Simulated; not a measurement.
Structure data:

```yaml
crystal:
  lattice:
    - [3.21577, 0.00000, 0.00000]
    - [0.00000, 3.21577, 0.00000]
    - [0.00000, 0.00000, 20.79806]
  atoms:
    - { symbol: Hf, position: [0.00000, 0.00000, 0.58383] }
    - { symbol: Hf, position: [0.50000, 0.50000, 0.69615] }
    - { symbol: N, position: [0.00000, 0.00000, 0.68895] }
    - { symbol: N, position: [0.50000, 0.50000, 0.58862] }
    - { symbol: Hf, position: [0.00000, 0.00000, 0.80385] }
    - { symbol: Hf, position: [0.50000, 0.50000, 0.91617] }
    - { symbol: N, position: [0.00000, 0.00000, 0.91138] }
    - { symbol: N, position: [0.50000, 0.50000, 0.81105] }
    - { symbol: Hf, position: [0.50000, 0.50000, 0.08383] }
    - { symbol: Hf, position: [0.00000, 0.00000, 0.19615] }
    - { symbol: N, position: [0.50000, 0.50000, 0.18895] }
    - { symbol: N, position: [0.00000, 0.00000, 0.08862] }
    - { symbol: Hf, position: [0.50000, 0.50000, 0.30385] }
    - { symbol: Hf, position: [0.00000, 0.00000, 0.41617] }
    - { symbol: N, position: [0.50000, 0.50000, 0.41138] }
    - { symbol: N, position: [0.00000, 0.00000, 0.31105] }
```

**What would you see if this were drawn?**

It has the composition HfN. It belongs to space group I4/mmm (No. 139) and has a body-centred tetragonal lattice. Atoms per cell: 16 (8 Hf, 8 N). By contacts within bonding range, the coordination numbers are Hf 13 to 18 (mean 15.5) and N 5 to 6 (mean 5.5). Some metal-metal contacts may not be counted.

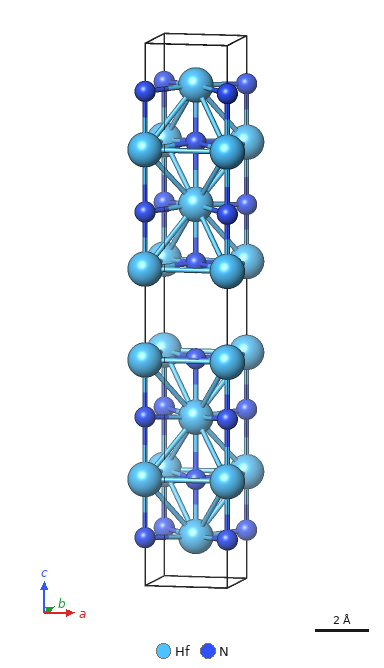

The image is a ball-and-stick drawing of a crystal, viewed slightly off an axis. The edges of the conventional unit cell are marked.

It goes back to a structure based on an entry of the Crystallography Open Database. Earlier steps of the study may have refined or changed the cell and positions. The program was used for an electronic-structure calculation on it.

Timing: the PBE single point behind this (16 atoms in its input) needed 62 s of wall time on 2 threads of AMD EPYC 9R45 (Zen 5), with a peak memory of 2.8 GiB. The command was `dft run input.yaml --threads 2 --pin off --max-ram 5120MiB --backend cpu --events-out ev --progress --plain --runs-dir out`. The host was shared, and the program was a development build.
